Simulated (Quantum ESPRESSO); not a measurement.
## Geometry relaxation, with input and output: Ti (part 3 of 4)

The same run, continued: Ti (Cmmm, 3 atoms in the cell); Kohn-Sham DFT of a periodic cell, PBEsol, GBRV 1.5 PBEsol, no spin polarisation (Quantum ESPRESSO 7.5); cutoff 612.26 eV, 6×6×8 k-mesh, fermi-dirac of 0.05 eV. The structure derives from a Materials Project entry.

Geometry of the input (Å; fractional positions):
```
4.7501  0.0000  0.0000
-2.3750  3.9555  0.0000
0.0000  0.0000  2.8262
Ti 0.6667  0.3333  0.5000
Ti 0.3333  0.6667  0.5000
Ti 0.0000  0.0000  0.0000
```

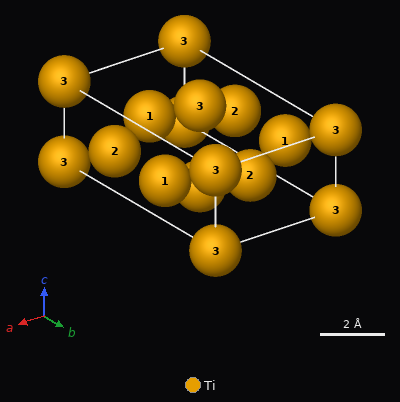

**Figure 1.** The starting structure (spheres-only view of the cell 2 times as large as that of the calculation, set on its symmetry axes, seen at an oblique angle; atoms are numbered from 1 in the order of the input). An atom can appear more than once, as a periodic image.

Output, continued
```
     total energy              =    -357.43105817 Ry
     estimated scf accuracy    <          9.1E-10 Ry

     iteration #  7     ecut=    45.00 Ry     beta= 0.50
     Davidson diagonalization with overlap
     ethr =  2.52E-12,  avg # of iterations =  2.4

     negative rho (up, down):  1.472E-03 0.000E+00

     End of self-consistent calculation

          k = 0.0000 0.0000 0.0000 (  1817 PWs)   bands (ev):

   -43.8145 -43.5680 -43.4275 -20.2319 -20.2231 -20.1340 -20.0840 -19.8428
   -19.6682 -19.6102 -19.5973 -19.5642   6.8414  11.0041  12.0030  12.0558
    12.2698  12.4070  12.7196  13.4056  13.8691  14.3230  14.6926  14.7604
    14.7727  14.8526

          k = 0.0000 0.0000 0.2101 (  1827 PWs)   bands (ev):

   -43.8048 -43.5610 -43.4195 -20.2178 -20.2101 -20.1251 -20.0750 -19.9065
   -19.7436 -19.6617 -19.6095 -19.5649   7.1912  11.2767  11.8431  11.9413
    12.0395  12.2415  13.1780  13.7099  13.8315  14.2155  14.6223  14.6473
    14.9496  15.0165

          k = 0.0000 0.0000 0.4202 (  1841 PWs)   bands (ev):

   -43.7812 -43.5442 -43.4001 -20.1829 -20.1780 -20.1066 -20.0539 -20.0532
   -19.9242 -19.8149 -19.6084 -19.5673   8.1606  11.4455  11.5173  11.6643
    11.8207  11.8607  13.8496  14.1359  14.3163  14.3177  14.4861  14.5996
    15.2798  15.3088

          k = 0.0000 0.0000 0.6303 (  1848 PWs)   bands (ev):

   -43.7573 -43.5274 -43.3806 -20.2054 -20.1476 -20.1447 -20.1051 -20.0770
   -20.0313 -19.9645 -19.6082 -19.5711   9.5273  11.0473  11.0534  11.3906
    11.5107  11.8973  13.9291  13.9359  14.0073  14.1547  15.5534  15.5737
    15.9303  16.0544

          k = 0.0000 0.0000-0.8404 (  1832 PWs)   bands (ev):

   -43.7474 -43.5204 -43.3725 -20.2625 -20.1796 -20.1339 -20.1306 -20.0690
   -20.0243 -20.0222 -19.6084 -19.5731  10.7303  10.8648  10.8955  11.2262
    11.2791  11.3733  13.7739  13.8578  13.9693  14.1769  15.6713  15.6844
    16.0808  16.3370

          k = 0.0000 0.2001 0.0000 (  1830 PWs)   bands (ev):

   -43.8116 -43.5614 -43.4373 -20.2805 -20.2687 -20.0402 -20.0390 -19.8352
   -19.6694 -19.6127 -19.6076 -19.6038   7.1612  10.9676  11.5631  11.9154
    12.1215  12.4706  13.0123  13.4420  14.0759  14.1233  14.3864  14.4029
    15.2635  15.3139

          k = 0.0000 0.2001 0.2101 (  1822 PWs)   bands (ev):

   -43.8023 -43.5540 -43.4293 -20.2642 -20.2516 -20.0379 -20.0366 -19.9011
   -19.7448 -19.6688 -19.6055 -19.6046   7.4999  11.2586  11.6073  11.8493
    12.0117  12.2180  13.2825  13.6768  14.0386  14.0864  14.3114  14.3157
    15.3643  15.3842

          k = 0.0000 0.2001 0.4202 (  1828 PWs)   bands (ev):

   -43.7796 -43.5362 -43.4098 -20.2261 -20.2076 -20.0547 -20.0412 -20.0305
   -19.9113 -19.8236 -19.6008 -19.5941   8.4259  11.4430  11.5518  11.6453
    11.7894  11.9543  13.8647  13.9440  13.9521  14.1333  14.5451  14.6140
    15.4669  15.5072

          k = 0.0000 0.2001 0.6303 (  1841 PWs)   bands (ev):

   -43.7568 -43.5183 -43.3903 -20.2254 -20.1865 -20.1566 -20.0763 -20.0310
   -20.0213 -19.9757 -19.5963 -19.5860   9.6786  11.1197  11.1290  11.3626
    11.5129  12.1424  13.7822  13.8700  13.9631  14.0546  15.5362  15.5817
    15.7007  16.0663

          k = 0.0000 0.2001-0.8404 (  1842 PWs)   bands (ev):

   -43.7473 -43.5109 -43.3822 -20.2708 -20.2314 -20.1309 -20.0684 -20.0511
   -20.0380 -20.0356 -19.5945 -19.5829  10.6051  10.8926  10.9583  11.2380
    11.3995  11.7950  13.6767  13.9519  13.9568  14.0591  15.6940  15.7430
    15.8043  16.0242

          k = 0.0000 0.4003 0.0000 (  1828 PWs)   bands (ev):

   -43.8060 -43.5409 -43.4640 -20.3274 -20.2666 -19.9863 -19.9854 -19.8197
   -19.6829 -19.6673 -19.6218 -19.6020   8.0520  10.4649  10.6929  12.0588
    12.1463  12.9503  13.0902  13.3136  13.4921  14.1305  14.4063  14.7197
    15.4831  15.6866

          k = 0.0000 0.4003 0.2101 (  1830 PWs)   bands (ev):

   -43.7975 -43.5328 -43.4558 -20.3065 -20.2551 -19.9987 -19.9886 -19.8813
   -19.7327 -19.6876 -19.6695 -19.5972   8.3594  10.7301  10.8792  12.0938
    12.1302  12.6429  13.1812  13.3931  13.5358  13.9923  14.3147  14.7007
    15.3838  15.8216

          k = 0.0000 0.4003 0.4202 (  1831 PWs)   bands (ev):

   -43.7768 -43.5132 -43.4361 -20.2505 -20.2361 -20.0882 -20.0017 -19.9698
   -19.8683 -19.8414 -19.6494 -19.5857   9.1549  11.0532  11.2982  11.8347
    12.0685  12.2776  13.3519  13.5754  13.7882  13.7933  14.5685  14.8426
    15.4005  15.6046

          k = 0.0000 0.4003 0.6303 (  1825 PWs)   bands (ev):

   -43.7559 -43.4936 -43.4162 -20.2631 -20.2222 -20.1787 -20.0306 -20.0232
   -19.9897 -19.9425 -19.6316 -19.5739  10.0724  10.9230  11.2987  11.6320
    11.8000  12.4405  13.4801  13.4892  13.8305  13.9886  15.0661  15.5409
    15.6308  15.9177

          k = 0.0000 0.4003-0.8404 (  1824 PWs)   bands (ev):

   -43.7473 -43.4855 -43.4080 -20.3070 -20.2695 -20.1314 -20.0718 -20.0601
   -19.9967 -19.9738 -19.6244 -19.5690  10.6158  10.6882  11.1003  11.6687
    11.7906  12.3091  13.4544  13.8169  13.8621  13.8947  15.1314  15.7353
    15.7961  15.9448

          k = 0.0000-0.6004 0.0000 (  1826 PWs)   bands (ev):

   -43.8035 -43.5179 -43.4897 -20.3504 -20.2105 -20.0416 -19.9645 -19.8119
   -19.6855 -19.6592 -19.6378 -19.5990   9.2581   9.3613  10.2894  12.5162
    12.5276  12.5356  12.9213  13.1983  13.5237  14.0340  14.7612  14.8544
    15.3409  15.9591

          k = 0.0000-0.6004 0.2101 (  1822 PWs)   bands (ev):

   -43.7953 -43.5095 -43.4815 -20.3281 -20.2067 -20.0537 -19.9705 -19.8582
   -19.7218 -19.7050 -19.6812 -19.5929   9.5190   9.6240  10.5549  12.4954
    12.5951  12.7067  12.8767  12.9972  13.2796  13.9667  14.6017  14.7778
    15.5312  15.6138

          k = 0.0000-0.6004 0.4202 (  1830 PWs)   bands (ev):

   -43.7755 -43.4891 -43.4617 -20.2681 -20.2097 -20.1369 -19.9911 -19.9153
   -19.8634 -19.8542 -19.6747 -19.5781  10.0739  10.2134  11.2098  12.0000
    12.3172  12.6173  12.9482  13.1690  13.6945  13.7532  14.5659  15.0607
    15.2720  15.5735

          k = 0.0000-0.6004 0.6303 (  1814 PWs)   bands (ev):

   -43.7555 -43.4687 -43.4417 -20.2697 -20.2482 -20.1891 -20.0305 -20.0246
   -19.9478 -19.9142 -19.6683 -19.5633  10.4164  10.6979  11.3948  11.9507
    11.9832  12.4050  13.2868  13.2982  13.7442  13.9733  14.8525  15.4655
    15.5920  15.7894

          k = 0.0000-0.6004-0.8404 (  1824 PWs)   bands (ev):

   -43.7472 -43.4601 -43.4335 -20.3291 -20.2798 -20.1317 -20.0884 -20.0715
   -19.9698 -19.9105 -19.6658 -19.5572  10.4754  10.8614  11.1825  11.8216
    12.2617  12.3321  13.3281  13.6125  13.7817  13.8266  14.8859  15.6246
    15.7652  16.1682

          k = 0.1667 0.1001 0.0000 (  1829 PWs)   bands (ev):

   -43.8119 -43.5625 -43.4359 -20.2852 -20.2477 -20.0705 -20.0246 -19.8362
   -19.6693 -19.6479 -19.6029 -19.5727   7.1426  10.9346  11.4624  11.8978
    12.1053  12.7677  12.9573  13.4312  13.7526  14.3551  14.4517  14.5055
    15.2065  15.2755

          k = 0.1667 0.1001 0.2101 (  1829 PWs)   bands (ev):

   -43.8026 -43.5551 -43.4279 -20.2673 -20.2342 -20.0673 -20.0207 -19.9010
   -19.7452 -19.6677 -19.6403 -19.5712   7.4820  11.2131  11.5121  11.8192
    11.9963  12.4527  13.2686  13.6653  13.7712  14.2626  14.3006  14.4871
    15.3415  15.3576

          k = 0.1667 0.1001 0.4202 (  1831 PWs)   bands (ev):

   -43.7798 -43.5374 -43.4084 -20.2206 -20.2055 -20.0718 -20.0446 -20.0130
   -19.9130 -19.8216 -19.6311 -19.5687   8.4105  11.3851  11.5086  11.6011
    11.9200  11.9497  13.8078  13.8825  14.0177  14.1987  14.5117  14.6751
    15.4513  15.5128

          k = 0.1667 0.1001 0.6303 (  1831 PWs)   bands (ev):

   -43.7569 -43.5197 -43.3888 -20.2251 -20.1834 -20.1619 -20.0665 -20.0586
   -19.9987 -19.9705 -19.6232 -19.5669   9.6688  11.0862  11.1380  11.3292
    11.5739  12.1139  13.7682  13.8616  13.9139  14.1218  15.4966  15.6366
    15.6423  16.0281

          k = 0.1667 0.1001-0.8404 (  1840 PWs)   bands (ev):

   -43.7474 -43.5123 -43.3807 -20.2736 -20.2264 -20.1327 -20.0817 -20.0728
   -20.0279 -20.0020 -19.6202 -19.5663  10.5985  10.8747  10.9548  11.2614
    11.4316  11.7374  13.6576  13.9428  13.9778  14.0519  15.6411  15.7267
    15.7498  16.1768

          k = 0.1667 0.3002 0.0000 (  1829 PWs)   bands (ev):

   -43.8077 -43.5493 -43.4538 -20.3100 -20.2793 -20.0231 -19.9543 -19.8245
   -19.6922 -19.6695 -19.6147 -19.5912   7.7474  10.6249  10.9090  11.8995
    12.3930  12.5772  13.2170  13.3298  13.5956  14.2399  14.3274  14.6035
    15.5892  15.6584

          k = 0.1667 0.3002 0.2101 (  1833 PWs)   bands (ev):

   -43.7989 -43.5414 -43.4457 -20.2923 -20.2632 -20.0294 -19.9558 -19.8929
   -19.7410 -19.6813 -19.6743 -19.5865   8.0657  10.8869  11.0723  11.9497
    12.2559  12.3805  13.3130  13.4704  13.6157  14.0285  14.3267  14.5894
    15.5768  15.6741

          k = 0.1667 0.3002 0.4202 (  1826 PWs)   bands (ev):

   -43.7776 -43.5223 -43.4261 -20.2541 -20.2211 -20.0809 -20.0208 -19.9620
   -19.8839 -19.8362 -19.6561 -19.5757   8.9080  11.2361  11.3156  11.7190
    12.0381  12.1771  13.5234  13.5571  13.8207  13.9820  14.5975  14.7592
    15.4415  15.6483

          k = 0.1667 0.3002 0.6303 (  1830 PWs)   bands (ev):

   -43.7562 -43.5031 -43.4064 -20.2597 -20.2096 -20.1674 -20.0664 -19.9896
   -19.9833 -19.9752 -19.6392 -19.5649   9.9434  10.9910  11.2620  11.5058
    11.7465  12.3315  13.3892  13.7245  13.9083  14.0607  15.0826  15.4199
    15.8581  16.0342

          k = 0.1667 0.3002-0.8404 (  1830 PWs)   bands (ev):

   -43.7473 -43.4951 -43.3982 -20.2982 -20.2596 -20.1415 -20.0538 -20.0441
   -20.0240 -19.9897 -19.6325 -19.5603  10.6399  10.6405  11.1919  11.5247
    11.6151  12.1455  13.5084  13.6601  13.9931  14.1555  15.1244  15.4831
    16.0449  16.0885

          k = 0.1667 0.5004 0.0000 (  1834 PWs)   bands (ev):

   -43.8038 -43.5230 -43.4843 -20.3112 -20.2494 -20.0814 -19.9063 -19.8129
   -19.7201 -19.6605 -19.6355 -19.5829   8.7983   9.9490  10.2438  12.3217
    12.4940  12.7913  13.0398  13.1406  13.2723  14.1764  14.4603  15.0078
    15.1381  15.9295

          k = 0.1667 0.5004 0.2101 (  1834 PWs)   bands (ev):

   -43.7956 -43.5147 -43.4761 -20.2927 -20.2398 -20.0902 -19.9145 -19.8651
   -19.7243 -19.7138 -19.7005 -19.5771   9.0809  10.2022  10.4993  12.4187
    12.4532  12.6172  13.0285  13.1176  13.2855  13.9536  14.4141  14.9658
    15.2037  15.9004

          k = 0.1667 0.5004 0.4202 (  1824 PWs)   bands (ev):

   -43.7756 -43.4945 -43.4561 -20.2518 -20.2218 -20.1463 -19.9817 -19.9103
   -19.8647 -19.8480 -19.7039 -19.5630   9.7581  10.6850  11.0730  11.8812
    12.3637  12.5464  13.0429  13.1801  13.6896  13.8185  14.3859  15.1297
    15.2753  15.7806

          k = 0.1667 0.5004 0.6303 (  1821 PWs)   bands (ev):

   -43.7556 -43.4743 -43.4361 -20.2897 -20.2360 -20.1814 -20.0342 -19.9950
   -19.9594 -19.9160 -19.6948 -19.5490  10.3327  10.8564  11.3601  11.8027
    12.1029  12.3695  12.9254  13.3839  13.8461  14.3657  14.5180  15.2499
    15.8160  16.1060

          k = 0.1667 0.5004-0.8404 (  1826 PWs)   bands (ev):

   -43.7472 -43.4658 -43.4277 -20.3399 -20.2685 -20.1706 -20.0487 -20.0331
   -19.9819 -19.9268 -19.6911 -19.5431  10.4196  10.9349  11.3655  11.8001
    12.0124  12.2554  13.2349  13.4996  13.7007  14.3954  14.6869  15.2392
    16.1396  16.1432

          k = 0.3333 0.2001 0.0000 (  1830 PWs)   bands (ev):

   -43.8069 -43.5472 -43.4568 -20.3472 -20.2328 -19.9996 -19.9626 -19.8222
   -19.7276 -19.6704 -19.6161 -19.5806   7.9865  10.3895  10.6314  11.9704
    12.2076  12.8557  13.2038  13.3949  13.5500  14.0937  14.5424  14.9194
    15.5149  15.6478

          k = 0.3333 0.2001 0.2101 (  1828 PWs)   bands (ev):

   -43.7982 -43.5391 -43.4487 -20.3255 -20.2245 -20.0042 -19.9733 -19.8809
   -19.7412 -19.7098 -19.6817 -19.5759   8.2959  10.6322  10.8221  12.0273
    12.1616  12.8388  13.0878  13.3548  13.5636  14.0152  14.4341  14.8541
    15.4290  15.7165

          k = 0.3333 0.2001 0.4202 (  1821 PWs)   bands (ev):

   -43.7772 -43.5197 -43.4292 -20.2673 -20.2150 -20.0817 -20.0150 -19.9450
   -19.8714 -19.8375 -19.6929 -19.5649   9.1000  10.9246  11.2786  11.8816
    12.1103  12.2485  13.3288  13.4219  13.8521  13.9803  14.5793  14.9109
    15.4288  15.6919

          k = 0.3333 0.2001 0.6303 (  1822 PWs)   bands (ev):

   -43.7561 -43.5001 -43.4095 -20.2536 -20.2216 -20.1878 -20.0494 -20.0171
   -19.9761 -19.9203 -19.6753 -19.5540  10.0406  10.8630  11.3452  11.6197
    11.7654  12.4052  13.3566  13.4625  13.8783  14.0969  15.1649  15.4833
    15.6276  15.9504

          k = 0.3333 0.2001-0.8404 (  1830 PWs)   bands (ev):

   -43.7473 -43.4920 -43.4014 -20.3009 -20.2675 -20.1317 -20.0893 -20.0671
   -20.0027 -19.9266 -19.6682 -19.5494  10.6142  10.6575  11.1323  11.6241
    11.7657  12.2797  13.3193  13.7246  13.9210  13.9994  15.2554  15.7395
    15.8553  15.8826

          k = 0.3333 0.4003 0.0000 (  1828 PWs)   bands (ev):

   -43.8043 -43.5313 -43.4754 -20.3321 -20.2316 -20.0664 -19.8863 -19.8144
   -19.7576 -19.6663 -19.6283 -19.5774   8.7565   9.8245  10.3000  12.2829
    12.4397  12.6986  13.0279  13.2127  13.5087  14.1324  14.5380  15.0594
    15.1903  15.9376

          k = 0.3333 0.4003 0.2101 (  1832 PWs)   bands (ev):

   -43.7960 -43.5230 -43.4673 -20.3129 -20.2230 -20.0756 -19.9003 -19.8634
   -19.7486 -19.7287 -19.6941 -19.5713   9.0393  10.0776  10.5488  12.3485
    12.4166  12.7408  12.9386  13.0839  13.4414  13.9728  14.4609  15.0508
    15.2282  15.8122

          k = 0.3333 0.4003 0.4202 (  1833 PWs)   bands (ev):

   -43.7759 -43.5027 -43.4477 -20.2682 -20.2091 -20.1350 -19.9891 -19.8889
   -19.8620 -19.8485 -19.7337 -19.5569   9.7205  10.5746  11.1139  11.9234
    12.3327  12.5304  13.0303  13.0983  13.7918  13.8921  14.3942  15.1249
    15.3718  15.7072

          k = 0.3333 0.4003 0.6303 (  1818 PWs)   bands (ev):

   -43.7557 -43.4823 -43.4279 -20.2857 -20.2352 -20.1821 -20.0444 -19.9897
   -19.9634 -19.8916 -19.7207 -19.5426  10.3171  10.8025  11.4063  11.7753
    12.0862  12.3323  12.9284  13.2880  13.9501  14.3816  14.5776  15.2096
    15.8711  16.1580

          k = 0.3333 0.4003-0.8404 (  1820 PWs)   bands (ev):

   -43.7473 -43.4738 -43.4197 -20.3343 -20.2696 -20.1686 -20.0519 -20.0395
   -19.9917 -19.8959 -19.7154 -19.5366  10.4240  10.8999  11.4152  11.7447
    11.9515  12.2790  13.2072  13.3601  13.8085  14.4772  14.6963  15.2486
    16.1677  16.1951

          k = 0.3333 0.6004 0.0000 (  1832 PWs)   bands (ev):

   -43.8032 -43.5126 -43.4954 -20.2474 -20.2457 -20.1757 -19.8400 -19.8111
   -19.7786 -19.6542 -19.6438 -19.5643   9.4723   9.6867   9.7601  12.5320
    12.5498  12.6991  12.9055  13.0895  13.2504  14.4726  14.4838  14.5393
    15.5468  15.6106

          k = 0.3333 0.6004 0.2101 (  1838 PWs)   bands (ev):

   -43.7951 -43.5042 -43.4871 -20.2357 -20.2336 -20.1788 -19.8653 -19.8409
   -19.7807 -19.7186 -19.7059 -19.5587   9.7365   9.9569  10.0256  12.3728
    12.6970  12.7209  12.9292  13.0560  13.0817  14.1632  14.2169  14.9571
    15.5983  15.6195

          k = 0.3333 0.6004 0.4202 (  1820 PWs)   bands (ev):

   -43.7753 -43.4840 -43.4670 -20.2182 -20.2134 -20.2064 -19.9645 -19.8754
   -19.8554 -19.8349 -19.7781 -19.5451  10.2732  10.5797  10.6407  11.8282
    12.7216  12.7471  12.7735  12.8970  13.7344  13.9118  14.0561  15.4361
    15.5942  15.6534

          k = 0.3333 0.6004 0.6303 (  1816 PWs)   bands (ev):

   -43.7555 -43.4637 -43.4467 -20.3105 -20.2172 -20.2074 -20.0039 -19.9883
   -19.9649 -19.8453 -19.7864 -19.5315  10.4054  11.1392  11.1934  11.8554
    12.1599  12.2189  12.9664  13.0733  13.9920  14.1239  14.8003  14.9915
    16.0184  16.2164

          k = 0.3333 0.6004-0.8404 (  1810 PWs)   bands (ev):

   -43.7472 -43.4553 -43.4383 -20.3613 -20.2365 -20.2265 -20.0156 -20.0071
   -19.9909 -19.8493 -19.7906 -19.5258  10.3221  11.4619  11.4630  11.7137
    11.8584  12.0323  13.5149  13.5357  13.5768  13.7378  14.8198  15.5369
    16.0586  16.5317

          k = 0.3333 0.0000 0.0000 (  1825 PWs)   bands (ev):

   -43.8084 -43.5521 -43.4502 -20.2850 -20.2812 -20.0569 -19.9367 -19.8266
   -19.7251 -19.6692 -19.6128 -19.5650   7.6945  10.5693  10.8652  11.8394
    12.5066  12.7187  13.2939  13.3256  13.3687  14.3185  14.3313  14.8237
    15.5226  15.5901

          k = 0.3333 0.0000 0.2101 (  1814 PWs)   bands (ev):

   -43.7995 -43.5443 -43.4421 -20.2716 -20.2631 -20.0613 -19.9362 -19.8929
   -19.7462 -19.7049 -19.6777 -19.5625   8.0151  10.8183  11.0226  11.8988
    12.3882  12.4885  13.3572  13.3726  13.4698  14.0968  14.4045  14.7711
    15.5092  15.6500

          k = 0.3333 0.0000 0.4202 (  1809 PWs)   bands (ev):

   -43.7780 -43.5255 -43.4224 -20.2447 -20.2174 -20.0990 -20.0209 -19.9386
   -19.8927 -19.8303 -19.6902 -19.5566   8.8665  11.1731  11.2602  11.7341
    12.1440  12.1489  13.4194  13.5362  13.8244  14.1439  14.6706  14.7554
    15.3301  15.6363

          k = 0.3333 0.0000 0.6303 (  1830 PWs)   bands (ev):

   -43.7563 -43.5066 -43.4027 -20.2638 -20.2033 -20.1711 -20.0712 -19.9997
   -19.9778 -19.9440 -19.6737 -19.5505   9.9232  10.9685  11.2774  11.4470
    11.8023  12.2550  13.4418  13.6273  14.0155  14.0536  15.0172  15.3767
    15.7938  16.1008

          k = 0.3333 0.0000-0.8404 (  1834 PWs)   bands (ev):

   -43.7473 -43.4988 -43.3945 -20.3055 -20.2488 -20.1581 -20.0597 -20.0384
   -20.0236 -19.9545 -19.6669 -19.5480  10.6330  10.6357  11.2337  11.4641
    11.6512  12.0307  13.6525  13.6892  13.8649  14.1429  15.0217  15.4353
    15.9908  16.2995

          k =-0.5000-0.3002 0.0000 (  1836 PWs)   bands (ev):

   -43.8045 -43.5351 -43.4715 -20.3706 -20.1991 -19.9759 -19.9702 -19.8147
   -19.7518 -19.6699 -19.6243 -19.5838   9.1466   9.2396  10.3207  12.3987
    12.4489  12.4702  12.8639  13.3467  13.9266  14.0016  14.8607  14.9670
    15.4151  15.9525

          k =-0.5000-0.3002 0.2101 (  1832 PWs)   bands (ev):

   -43.7961 -43.5267 -43.4635 -20.3475 -20.1965 -19.9961 -19.9771 -19.8534
   -19.7481 -19.7307 -19.6910 -19.5773   9.4087   9.5039  10.5737  12.4115
    12.5268  12.5884  12.9258  13.0953  13.4656  14.0407  14.6920  14.9150
    15.5249  15.6049

          k =-0.5000-0.3002 0.4202 (  1826 PWs)   bands (ev):
```

Timing: the PBEsol relaxation behind this (3 atoms in its input) needed 65 s on 2 MPI ranks of Arm Neoverse V1. The command was `OMP_NUM_THREADS=1 mpirun -n 2 pw.x -nk 2 -in pw.in > pw.out`. The host was shared with other jobs.
